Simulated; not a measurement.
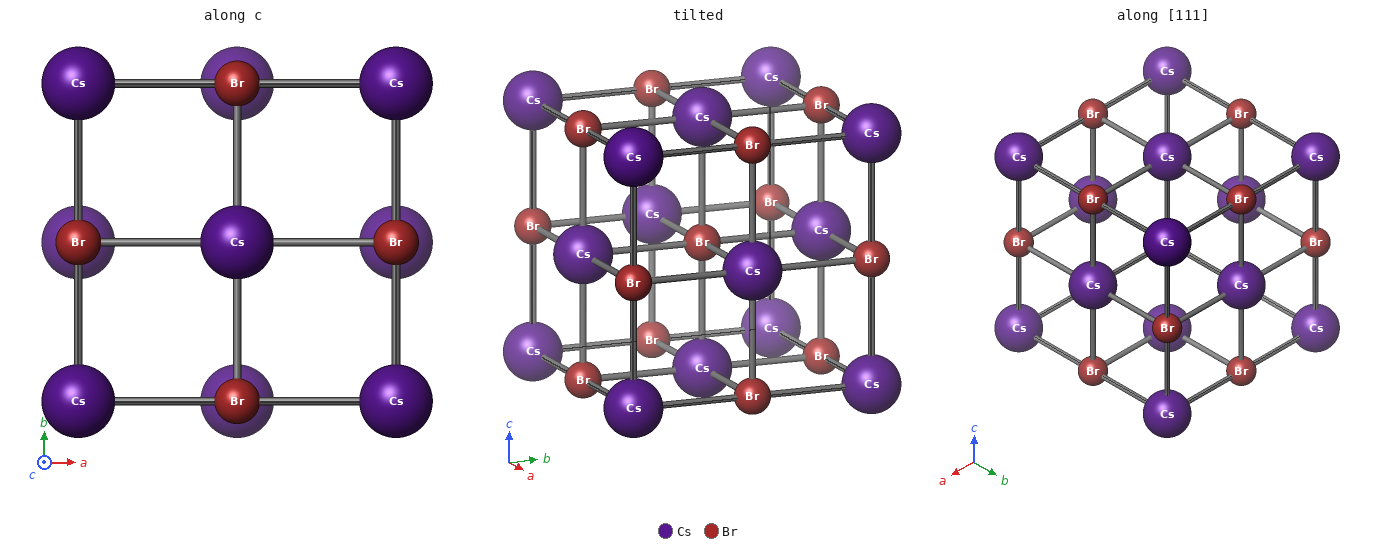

Shown here is a ball-and-stick view of the crystal, taken along the c axis, slightly off an axis and along [111]. Atoms at the boundary of the conventional unit cell (the box) are drawn once for each face, edge or corner they touch.

Contacts drawn as bonds: Br–Cs up to 4.64 Å (cut-off distances).

Count the atoms and give the formula.

Answer. CsBr. The cell holds 4 Cs, 4 Br, counting shared atoms by their share.

Which textbook structure type do you recognise?

Answer. Rock salt (NaCl type).

To which atoms is each Br bonded?

Answer. Six Cs in an octahedral arrangement.

How far does the bonding extend?

Answer. The bonds build a three-dimensional framework.

The model was built from a structure listed in the Materials Project, with elements exchanged, so it need not be a known form of the compound. Earlier steps of the study may have refined or changed the cell and positions. A calculation with the program used it as input.

Run time: the run behind this (2 atoms in its input, 2 SCF iterations) needed 5.7 s of wall time on one thread (processor not recorded). The program was a development build.
